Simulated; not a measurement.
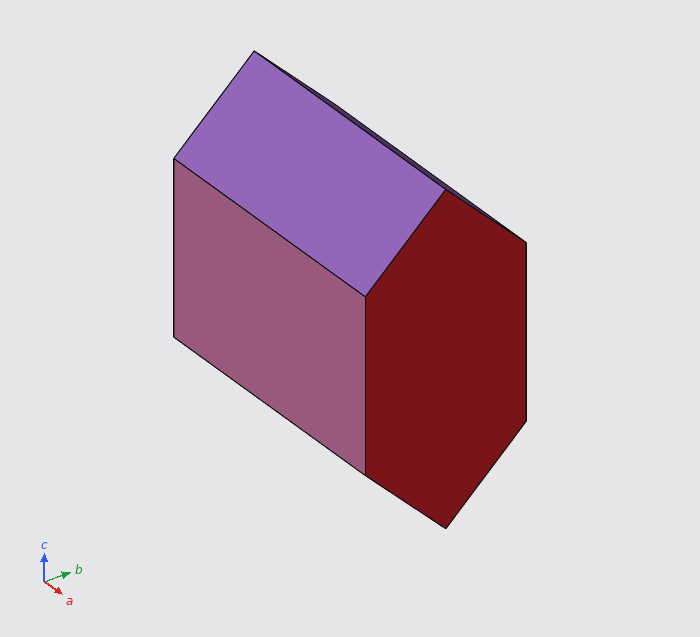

The shape was computed with the Donnay–Harker form of the Bravais–Friedel law: planes with larger spacing d grow more slowly and so show as larger faces; centring, glide planes and screw axes halve or divide d. Faces of one form share a colour. Cell of InGaP2: space group Pmc2_1 (No. 26), a = 3.976 Å, b = 6.927 Å, c = 6.567 Å, α = 90.00°, β = 90.00°, γ = 90.00°. Origin: coordinates from a relaxation with DFT PBEsol, scalar-relativistic, plane waves, PAW. Forms under 0.4 % of the area are left out. Forms are taken in the Laue class: a face and its opposite count as one form.

Give the Miller indices of each colour.

Answer. purple: {011} (d = 4.77 Å, 42 % of the area); pink: {010} (d = 6.93 Å, 32 % of the area); red: {100} (d = 3.98 Å, 27 % of the area).

Time and hardware: the PBEsol cell relaxation behind this (8 atoms in its input) needed 3 min of wall time on one thread of Intel Xeon Platinum 8259CL (Skylake/Cascade Lake), with a peak memory of 0.63 GiB. The host was shared, and the program was a development build.
